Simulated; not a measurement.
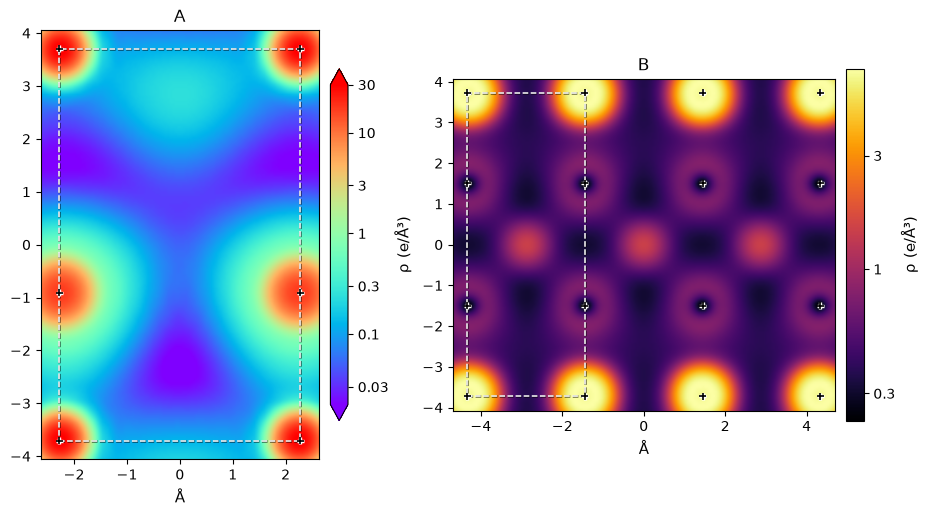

The valence pseudo-density of 2 systems, each on a plane through atoms (crosses mark nuclei in the plane).

Theory: DFT PBEsol, scalar-relativistic, plane waves, PAW.

System 1: ReB2, the (010) plane of the conventional cell. Space group P6₃/mmc; computed without spin polarisation.

```cif
data_structure
_symmetry_space_group_name_H-M 'P 1'
_symmetry_Int_Tables_number 1
_cell_length_a 2.8896
_cell_length_b 2.8896
_cell_length_c 7.4563
_cell_angle_alpha 90.000
_cell_angle_beta 90.000
_cell_angle_gamma 120.000
_cell_volume 53.92
loop_
_atom_site_label
_atom_site_type_symbol
_atom_site_fract_x
_atom_site_fract_y
_atom_site_fract_z
_atom_site_occupancy
Re1 Re 0.33333 0.66667 0.25000 1
Re2 Re 0.66667 0.33333 0.75000 1
B1 B 0.33333 0.66667 0.54810 1
B2 B 0.66667 0.33333 0.04810 1
B3 B 0.33333 0.66667 0.95190 1
B4 B 0.66667 0.33333 0.45190 1
```

System 2: MgTe, the (010) plane of the conventional cell. Space group P6₃mc.

```
CELL_PARAMETERS angstrom
4.56061 0.00000 0.00000
-2.28031 3.94961 0.00000
0.00000 0.00000 7.41248
ATOMIC_POSITIONS crystal
Mg 0.33333 0.66667 0.99661
Mg 0.66667 0.33333 0.49661
Te 0.33333 0.66667 0.37339
Te 0.66667 0.33333 0.87339
```

Match each panel to its system.

Answer. Panel A is system 2, MgTe: the plane holds Mg and Te. Mg–Te (2.79 Å): the density is about 0.31 e/Å³ at the midpoint. Panel B is system 1, ReB2: the plane holds Re and B. Re–B (2.22 Å): the density is about 0.64 e/Å³ at the midpoint.

Wall time of the runs: PBEsol single point (6 atoms), 5 s; PBEsol cell relaxation (4 atoms), 72 s. They ran on one thread (processor not recorded). Launch command: `dft run input.yaml --threads 1 --pin off --max-ram 3072MiB --backend cpu --events-out ev --progress --plain --runs-dir out`. The times give a sense of scale, and aren't a controlled comparison. The program was a development build.
